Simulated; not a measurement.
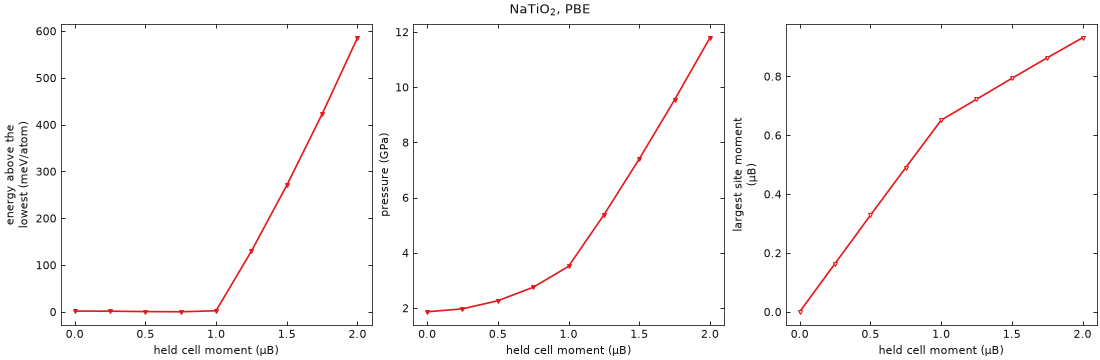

The plot gives the computed energy above the lowest, pressure and largest site moment against held cell moment for NaTiO₂, space group R-3m (No. 166).

Cell as given: a = 5.672 Å, b = 5.672 Å, c = 5.672 Å, α = 30.81°, β = 30.81°, γ = 30.81°; 4 atoms.

Computed with an electronic-structure code: fixed-spin-moment curve at fixed atoms: the total collinear moment of the cell is held, energies count from the lowest point of the curve, pressure is positive in compression; plane-wave DFT of a periodic cell. Level: PBE, collinear spin.

- cell charge: 0 e
- exact exchange fraction: 0
- potentials: PAW default
- wave cutoff: 420 eV
- k mesh: 18x18x18
- occupation rule: Gaussian
- occupation width: 0.1 eV

> At which held cell moment is the energy above the lowest least?

The lowest computed point is at held cell moment 0.75 μB (0 meV/atom).

> How does the pressure vary with held cell moment?

It rises from 1.863 GPa at held cell moment 0.00 μB to 11.787 GPa at 2.00 μB.

> Read off the course of the largest site moment.

It rises from 0.000 μB at held cell moment 0.00 μB to 0.931 μB at 2.00 μB.

Caveats: one run started without moments.

Run times: 9 timed runs behind this (PBE single point; inputs of 4 atoms) took 25 to 60 s of wall time each (median 50 s), on one thread of Arm Neoverse V2. Launch command: `dft run input.yaml --threads 1 --pin off --max-ram 2560MiB --backend cpu --events-out ev --progress --plain --runs-dir out`. The hosts were shared, so the times are rough. The program was a development build.
